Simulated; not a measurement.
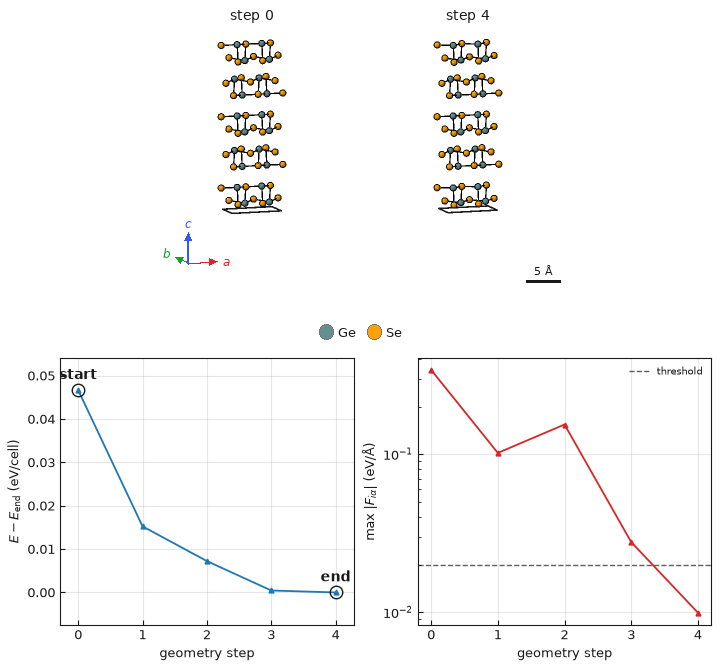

First and last geometry of a relaxation of a slab of composition GeSe (cut from the Pnma phase), with the history of the run. The picture is a ball-and-stick view of the 2 × 1 repeat of the cell, outlined in the plane, without the vacuum, seen slightly off an axis.

Case: (1 0 0) slab, atoms relaxed. The slab is the (1 0 0) face of GeSe.

The calculation used an electronic-structure code, DFT PBEsol, scalar-relativistic, plane waves, PAW. Set-up: plane-wave cutoff 420 eV; k-point mesh 9 × 8 × 1; occupations gaussian; smearing width 0.05 eV; no spin polarisation; dipole correction; atoms relaxed in a fixed cell; force threshold 0.02 eV/Å; at most 60 steps.

Question: Did the run converge, and what did it change?

Answer: It converged. The largest moves relative to the structure's centre, 0.12 Å, are those of Ge atoms. Largest moves by element: Ge 0.12 Å, Se 0.08 Å. The cell stays as it was. Among the contacts that change: Ge–Se 2.570 → 2.512 Å, Ge–Se 2.570 → 2.552 Å, Ge–Se 2.586 → 2.599 Å. Bond angles that change, for instance: Ge–Se–Ge 102.2° → 98.4°, Se–Ge–Se 90.5° → 94.0°, Se–Ge–Se 90.5° → 93.4°. After 4 geometry steps the energy has fallen by 46.7 meV per cell of the calculation. Largest force component: 0.34 eV/Å at the start, 0.0099 eV/Å at the end. Cost: 29 min on 2 threads of Intel(R) Xeon(R) Processor @ 2.50GHz (Skylake/Cascade Lake), on a shared host, peak memory 2.8 GiB.
